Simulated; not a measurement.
## Single-point calculation of TaS₂

System: TaS₂ (P6₃/mmc, 6 atoms in the cell).
Method: DFT PBEsol+D3(BJ), scalar-relativistic, plane waves, PAW, no spin polarisation.

The structure derives from an entry of the Crystallography Open Database. Figures and captions count atoms from 1; the log counts them from 0 in places.

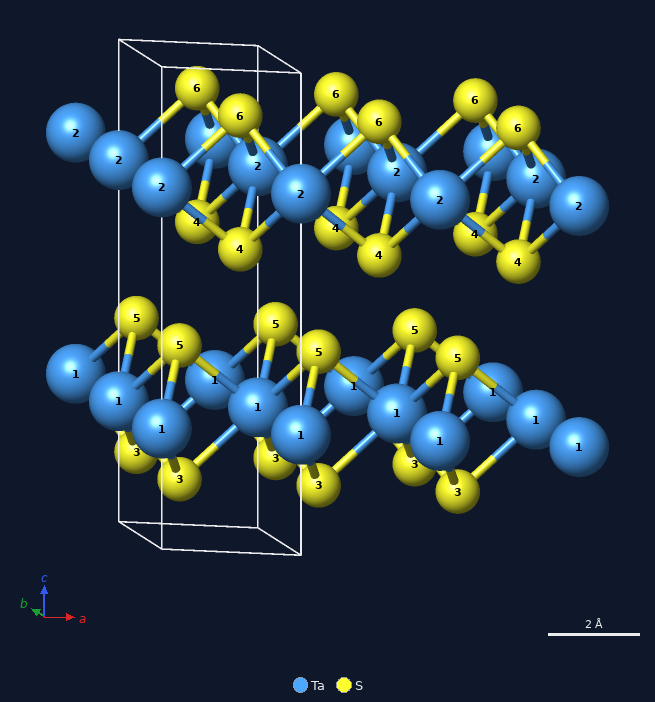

The structure (ball-and-stick view of the cell of the calculation, repeated 3 × 2 × 1, seen slightly off an axis; atoms are numbered from 1 in the order of the input).

**The input**
```yaml
crystal:
  lattice:
    - [3.1493441067, 0.0, 0.0]
    - [-1.5746720533, 2.7274120017, 0.0]
    - [0.0, 0.0, 10.8850758155]
  atoms:
    - { symbol: Ta, position: [0.0, 0.0, 0.25] }
    - { symbol: Ta, position: [0.0, 0.0, 0.75] }
    - { symbol: S, position: [0.3333333333, 0.6666666667, 0.1113394182] }
    - { symbol: S, position: [0.6666666667, 0.3333333333, 0.6113394182] }
    - { symbol: S, position: [0.3333333333, 0.6666666667, 0.3886605818] }
    - { symbol: S, position: [0.6666666667, 0.3333333333, 0.8886605818] }
basis:
  ecutwfc: 420
kpoints:
  mp_grid: { grid: [15, 15, 4] }
hamiltonian:
  xc: pbesol
  pseudopotentials: { kind: paw }
  dispersion: d3bj
scf:
  occupations: { method: gaussian, width: 0.15 }
output:
  forces: true
  stress: true
  eigenvalues: true
```

Machine: 4 threads of Arm Neoverse N1, 98 GiB of memory available, shared host.

Command:
```bash
dft run input.yaml --threads 4 --pin off --max-ram 8192MiB --backend cpu --events-out ev --progress --plain --runs-dir out
```

**Output**
```
Engine: dft, aarch64-unknown-linux-gnu
Pseudopotentials: kind: paw
Pseudopotential: Ta, paw, valence charge 13, recommended cutoff 420 eV (normal), Ta.paw
Pseudopotential: S, paw, valence charge 6, recommended cutoff 420 eV (normal), S.paw
Functional definition: PBEsol
  exchange = pbesol_x
  correlation = pbesol_c
Crystal: 6 atoms, lattice volume = 93.498 Å³
Basis set: ecut = 420 eV, 1801 PW (Γ), exchange–correlation on 48×48×150 points (8 copies of the dense FFT grid, shifted against one another)
Bands: 31, of which v1, the nominal top of the filled ones, is band 25 counted from 1 (24 counted from 0)
Symmetry: 24 space group operations
Space group: P63/mmc (ITA 194), of the structure as read, at distance tolerance 4.5e-5 Å
k-points: 81 of 900
Non-local potential: Ta, projectors of the file, l = 0: 3, l = 1: 2, l = 2: 2, l = 3: 1
Non-local potential: S, projectors of the file, l = 0: 2, l = 1: 2, l = 2: 2
PAW form: soft (Blöchl's): semilocal exchange-correlation on the pseudo side does not see the compensation charge
PAW frozen core: Ta, regenerated for the run's functional, and the local potential with it (the file was generated under x = pbe(κ = 0.804, μ = 0.2195149727645171), c = pbe(β = 0.06672455060314922))
PAW frozen core: S, regenerated for the run's functional, and the local potential with it (the file was generated under x = pbe(κ = 0.804, μ = 0.2195149727645171), c = pbe(β = 0.06672455060314922))
PAW one-centre angular grid: Ta, 590 points (default); XC on 64 Gauss nodes
PAW one-centre angular grid: S, 110 points (default); XC on 64 Gauss nodes
Initial density: superposition of atomic densities (neutral atoms: chi_scale 0, normalization atom), corrected by the library's trained network
Initial wavefunctions: pseudopotential atomic-orbital guess
Functional: x = pbesol(κ = 0.804, μ = 0.12345679012345678), c = pbesol(β = 0.046)
SCF iter   1: F=—  HF=-23161.190247 eV  |F-HF|=—  |Δ(HF+E_count)|=         —  Δρ=8.94e-3  dr2=1.15e-1  ethr=1.77e-3  ⟨swp⟩=5.4  Hψ=11380  notcnv=0
preconditioner: auto → Kerker (q_TF=auto, 2.458 Å⁻¹)  [metal: Δε(μ)=0.003 eV  Ē_g=9.033 eV  σ=0.150 eV  W_gap=0.01  n_scr=26 (ndim 8)  ℏωp=22.4 eV  f_vac=0.000  D(μ)=4.25/eV (n_scr^D=38)]
SCF iter   2: F=—  HF=-23161.174810 eV  |F-HF|=—  |Δ(HF+E_count)|=   1.54e-2  Δρ=4.88e-3  dr2=3.27e-2  ethr=2.29e-4  ⟨swp⟩=1.0  Hψ=3159  notcnv=0
SCF iter   3: F=—  HF=-23161.169877 eV  |F-HF|=—  |Δ(HF+E_count)|=   4.93e-3  Δρ=5.39e-4  dr2=3.86e-4  ethr=6.54e-5  ⟨swp⟩=2.0  Hψ=3267  notcnv=0
SCF iter   4: F=—  HF=-23161.169862 eV  |F-HF|=—  |Δ(HF+E_count)|=   1.49e-5  Δρ=2.10e-4  dr2=7.31e-5  ethr=7.72e-7  ⟨swp⟩=2.3  Hψ=3711  notcnv=0
SCF iter   5: F=—  HF=-23161.169862 eV  |F-HF|=—  |Δ(HF+E_count)|=   5.41e-7  Δρ=4.68e-5  dr2=6.10e-6  ethr=1.46e-7  ⟨swp⟩=2.0  Hψ=3384  notcnv=0
SCF iter   6: F=—  HF=-23161.169863 eV  |F-HF|=—  |Δ(HF+E_count)|=   8.22e-7  Δρ=1.14e-5  dr2=1.79e-7  ethr=1.22e-8  ⟨swp⟩=2.0  Hψ=3406  notcnv=0
SCF iter   7: F=-23161.169863 eV  HF=-23161.169863 eV  |F-HF|=1.94e-9  |Δ(HF+E_count)|=   2.27e-8  Δρ=2.47e-6  dr2=7.91e-9  ethr=2.00e-10  ⟨swp⟩=9.1  Hψ=10874  notcnv=0
SCF 1 converged in 7 iterations: F = -23161.169863 eV  dr2 = 7.91e-9
  greatest PAW one-centre occupation: 1.000 electrons in one spin orbital (limit 2), on the Ta atom at site 1 (counted from 0), in its partial waves of l = 0
SCF converged after 7 iterations
Free energy (F): -23161.169863 eV
Harris-Foulkes:  -23161.169863 eV  (|F-HF|=1.94e-9)
Internal energy: -23161.123293 eV  (E = F + TS)
E sigma→0 (E₀):  -23161.146578 eV
Entropy (-TS):   -0.046570 eV (-7.762 meV/atom)
Fermi energy:    13.138208 eV
--- Per-component energies (eV) ---
  E_band       = -213.305604
  E_kinetic    = 1186.362163
  E_local      = -2240.748699  (includes V_loc(G=0)·N_el)
  E_nonlocal   = 152.849359
  E_hartree    = 856.944241
  E_xc         = -829.318465
  E_vxc        = -771.266579  (∫ρ·V_xc dr)
  E_paw        = -18884.899607  (= ΣΔE_a)
  E_vpaw       = -254.390819  (= ΣTr[D̂ρ^β])
  E_aug_tail   = 0.000268  (compensation charges beyond the density's cutoff)
  E_ewald      = -3400.201078
  E_disp       = -2.786564  (pairwise vdW)
  E_core_change = 0.675090  (= ΣΔE_core)
  E_smearing   = -0.046570  (= −TS)
  E_closure    = 0.000000  (closes the sum)
  Σ components = -23161.169863   (vs F -23161.169863, Δ=0.00e0)
--- Forces (eV/Å), atoms counted from 1 ---
  atom   1  Ta     0.00000000     0.00000000     0.00000000
  atom   2  Ta    -0.00000000    -0.00000000    -0.00000000
  atom   3  S     -0.00000000     0.00000000    -1.78478627
  atom   4  S     -0.00000000    -0.00000000    -1.78478627
  atom   5  S      0.00000000     0.00000000     1.78478627
  atom   6  S      0.00000000    -0.00000000     1.78478627
  max |Σ_I F_I| component: 2.22e-16 eV/Å
--- Stress (GPa, compression-positive) ---
       19.068526       0.000000       0.000000
        0.000000      19.068526      -0.000000
        0.000000      -0.000000      20.477369
  P = ⅓ Tr σ = 19.5381 GPa (195.381 kbar)
--- Band table (eV; the first three rows and the last of 81) ---
  k-point 0: bands = ["-54.1738", "-54.1738", "-20.9258", "-20.9246", "-20.6253", "-20.6253", "-20.6253", "-20.6253", "-2.3253", "-1.5572", "-0.7221", "0.7140", "5.4813", "7.8842", "9.6714", "10.3470", "10.3470", "10.4615", "10.4615", "11.7174", "11.7174", "11.8083", "11.8083", "13.4449", "13.7504", "15.4181", "16.4217", "16.4217", "16.7494", "16.7494", "17.0629"]
  k-point 1: bands = ["-54.1738", "-54.1738", "-20.9256", "-20.9248", "-20.6253", "-20.6253", "-20.6253", "-20.6253", "-2.2558", "-1.7607", "-0.4378", "0.5243", "5.7529", "7.3242", "10.3041", "10.3624", "10.3624", "10.4432", "10.4432", "11.7327", "11.7327", "11.7968", "11.7968", "12.5498", "14.4413", "15.3203", "16.4387", "16.4387", "16.6492", "16.6492", "17.1117"]
  k-point 2: bands = ["-54.1738", "-54.1738", "-20.9252", "-20.9252", "-20.6253", "-20.6253", "-20.6253", "-20.6253", "-2.0551", "-2.0551", "0.0712", "0.0712", "6.4468", "6.4468", "10.4015", "10.4015", "10.4015", "10.4015", "11.4133", "11.4133", "11.7667", "11.7667", "11.7667", "11.7667", "15.0065", "15.0065", "16.5120", "16.5120", "16.5120", "16.5120", "17.1549"]
  k-point 80: bands = ["-54.1369", "-54.1369", "-21.0706", "-21.0706", "-20.9919", "-20.9919", "-20.7848", "-20.7848", "0.7476", "0.7476", "0.7483", "0.7483", "6.9721", "6.9721", "7.5997", "7.5997", "8.2716", "8.2716", "9.2761", "9.2761", "10.0293", "10.0293", "11.0323", "11.0323", "14.0039", "14.0039", "15.9806", "15.9806", "17.1442", "17.1442", "19.5520"]
```

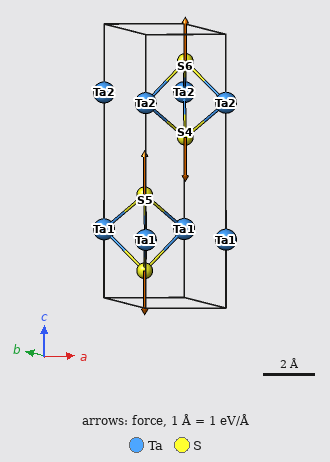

Forces on the atoms as orange arrows (ball-and-stick view of the cell of the calculation, seen at an oblique angle; atoms are numbered from 1 in the order of the input). The largest act on all 4 S atoms (1.78 eV/Å). The geometry is not a stationary point of this energy.

**Key numbers**

| quantity | value |
| --- | --- |
| outcome | converged |
| space group (tolerance 0.01 Å) | P6₃/mmc (194) |
| electrons treated | 50 |
| free energy | −23161.1699 eV |
| Fermi energy | 13.138 eV |
| gap on the k-point mesh | none (metallic) |
| pressure | 19.54 GPa |
| largest force (length of the vector) | 1.785 eV/Å |
| wall time | 6 s (CPU time 22 s) |
| peak memory | 0.5 GiB |

**Notes**

Spin–orbit coupling is left out, which matters for Ta. The cell is under a pressure of 19.5 GPa at this level, so it is not at its equilibrium volume.
